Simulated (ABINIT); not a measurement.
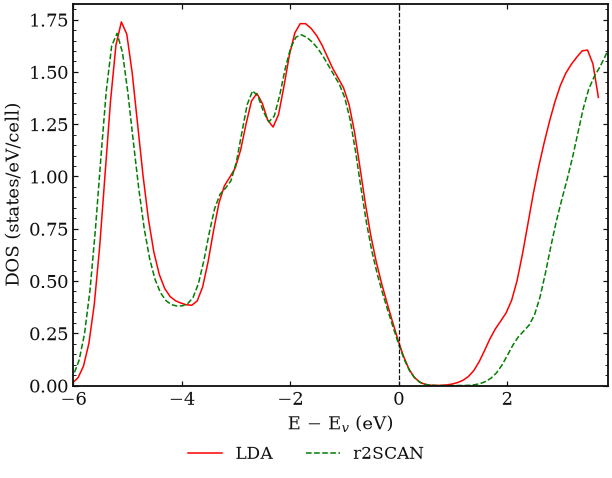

Total densities of states of zincblende AlAs, space group F-43m, 2 atoms in the primitive cell (cubic a = 5.661 Å), by two methods on the same cell. The DOS curves are built from the levels of the k mesh with Gaussians 0.55 eV wide, which also blur the band edges; ripples of that width can come from the mesh. Each is counted from its own valence-band top.

### How do the methods compare?

LDA gives a gap of 1.35 eV and r2SCAN gives a gap of 1.80 eV.

Settings. LDA: JTH PAW LDA v2.0, no spin polarisation, no spin-orbit coupling, 8×8×8 k mesh, 544 eV cutoff, Fermi-Dirac smearing of 0.05 eV (ABINIT 10.8.3 (patched build)). r2SCAN: JTH PAW PBE v2.0, no spin polarisation, no spin-orbit coupling, 8×8×8 k mesh, 490 eV cutoff, Fermi-Dirac smearing of 0.05 eV (ABINIT).

Gaps are the smallest over all k points computed. Spin-orbit coupling is left out, which matters for As. LDA, GGA and most meta-GGA functionals understate gaps. r2SCAN: the PAW data sets were made with another functional.

Timing: of two timed runs behind this (inputs of 2 atoms), the shorter needed 49 s of wall time and the longer 2.9 min, on one thread of Arm Neoverse V1 or Intel Xeon Platinum 8488C (Sapphire Rapids). Among them: r2SCAN band structure, 2.9 min. Launch command: `abinit run.abi > log 2>&1`. The hosts were shared, so the times are rough.
